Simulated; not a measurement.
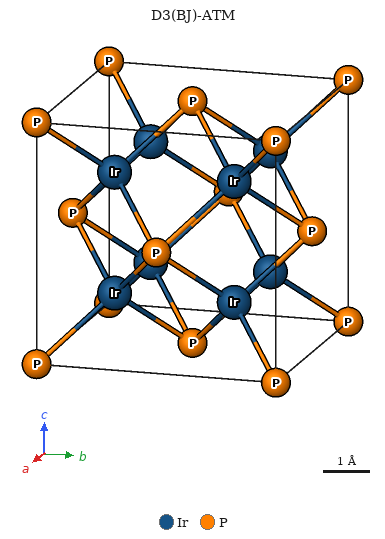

A crystal of PIr2 (set up in Fm-3m), relaxed (cell and atoms) with several dispersion corrections. The picture shows the result with D3(BJ)-ATM. The picture is a ball-and-stick view of the conventional cell (4 times the calculation's cell), seen slightly off an axis. Lengths and directions refer to the drawn axes.

Computed with an electronic-structure code: PBEsol, built-in PAW. (plane-wave cutoff 420 eV; k-point mesh 8 × 8 × 8; occupations fermi-dirac; smearing width 0.05 eV; no spin polarisation; cell and atoms relaxed; force threshold 0.01 eV/Å)

| dispersion correction | volume (Å³/atom) | a (Å) |
| --- | --- | --- |
| D3(BJ)-ATM | 13.877 | 5.502 |
| D4 | 13.905 | 5.505 |
| none | ? | ? |
| D3(BJ) | 13.803 | 5.492 |

**One row is withheld. What does the calculation give there?**

With none the volume is the largest of the series, above D4 (13.905). The calculation gives 14.117 Å³/atom (a = 5.533 Å). In order of volume: D3(BJ) < D3(BJ)-ATM < D4 < none; the spread is 2.3 %.

Run times: 4 timed runs behind this (inputs of 3 atoms) needed 3.1 to 4.3 s of wall time each, on 2 threads of Intel Xeon Platinum 8375C (Ice Lake). For example: PBEsol cell relaxation, 3.1 s; PBEsol+D4 cell relaxation, 4.3 s. This isn't a like-for-like benchmark. The hosts were shared, and the program was a development build.
